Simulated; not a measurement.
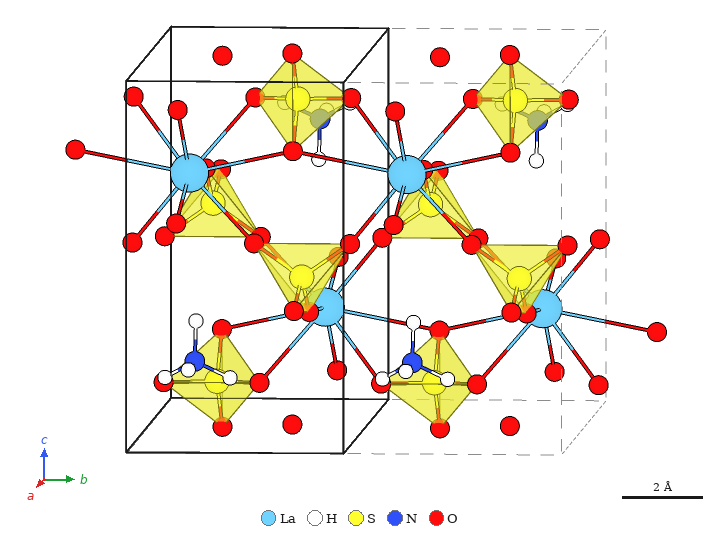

This polyhedral model is shown from a general direction. The conventional unit cell (solid box) is repeated to 1×2×1 cells. A few atoms beyond the faces are included. Cell: a = 7.170 Å, b = 5.550 Å, c = 9.355 Å, α = 90.00°, β = 98.55°, γ = 90.00°.

Explain the picture.

- Chemical formula LaH₄S₂NO₈.
- Space group: P2_1/m (No. 11). Lattice: primitive monoclinic.
- There are 32 atoms in the cell: 2 La, 8 H, 4 S, 2 N, 16 O.
- The coordination, counted out to bonding distance, is La 9, H 1, S 4, N 4 and O 2 to 3 (mean 2.1).

The cell started as a structure listed in the Materials Project. Earlier steps of the study may have refined or changed the cell and positions. It went into a calculation with the program.

The run behind this (32 atoms in its input) took 2.1 min (wall time) on one thread of Arm Neoverse V1. The host was shared, and the program was a development build.
